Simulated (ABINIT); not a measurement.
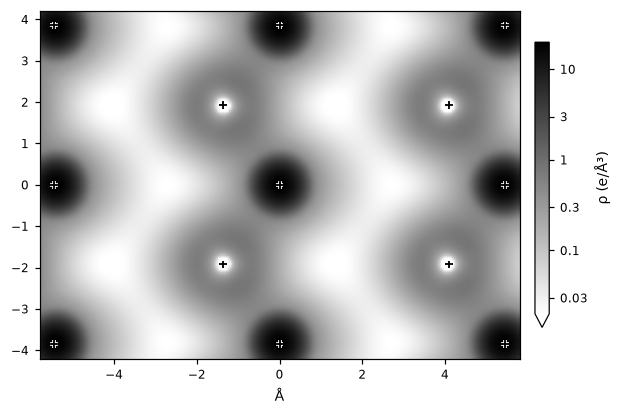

The valence pseudo-density on a plane through atoms (crosses mark nuclei in the plane).

Computed with Kohn-Sham DFT of a periodic cell, PBE, JTH PAW PBE v2.0 (ABINIT 10.8.3).

Candidates:
A. GaP, a = 5.45 Å, b = 5.45 Å, c = 5.45 Å, α = 90.00°, β = 90.00°, γ = 90.00°. Space group F-43m; computed pressure about 3 GPa in this cell.
B. Ir, a = 3.83 Å, b = 3.83 Å, c = 3.83 Å, α = 90.00°, β = 90.00°, γ = 90.00°. Space group Fm-3m; computed pressure about 16 GPa in this cell.
C. BN, a = 3.63 Å, b = 3.63 Å, c = 3.63 Å, α = 90.00°, β = 90.00°, γ = 90.00°. Space group F-43m; a cell that goes back to a database of computed crystals (as listed there, or changed since), not necessarily the ambient phase.

**Which candidate gave the map?**

Candidate A: GaP on the (011) plane of the conventional cell, which holds Ga and P. Ga–P (2.36 Å): ρ is about 0.55 e/Å³ halfway.

Timing: 3 timed runs behind this (PBE single point) took 2.7 to 12 s of wall time each, on one thread of Arm Neoverse V2. Launch command: `abinit run.abi > log 2>&1`. The hosts were shared with other jobs.
